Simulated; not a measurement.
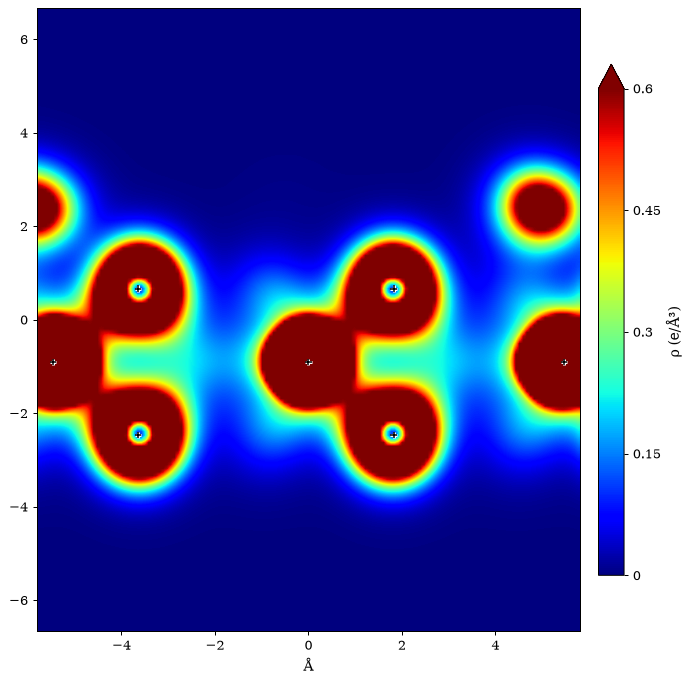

The valence charge density (pseudo) on a plane through atoms (crosses mark nuclei in the plane).

Method: DFT PBE+D3(BJ), scalar-relativistic, plane waves, PAW.

Candidates:
A. Mo$_{4}$S$_{9}$ (slab), a = 6.31 Å, b = 6.31 Å, c = 18.63 Å, α = 90.00°, β = 90.00°, γ = 120.00°. A point of a scan over the structure, not its minimum; not relaxed (largest force 1.7 eV/Å); PAW files of the earlier set (soft_1); the program warned that a starting moment wasn't kept; spin-polarised, but the moments vanished.
B. TiO$_{2}$, a = 2.97 Å, b = 2.97 Å, c = 14.61 Å, α = 90.00°, β = 90.00°, γ = 120.00°. Space group R-3m; a cell that goes back to a database of computed crystals (as listed there, or changed since), not necessarily the ambient phase; computed without spin polarisation; PAW files of the earlier set (soft_1).

> Which candidate gave the map?

Candidate A: Mo$_{4}$S$_{9}$ on the (110) plane of the calculation cell, a cut from vacuum to vacuum, which holds Mo and S. Mo–S (2.40 Å): ρ is about 0.61 e/Å³ halfway.

Wall time of the runs: PBE+D3(BJ) cell relaxation (3 atoms), 41 s on one thread; PBE+D3(BJ) relaxation (13 atoms), 4.7 min on 4 threads. They ran on Arm Neoverse N1. This isn't a like-for-like benchmark. The hosts were shared, and the program was a development build.
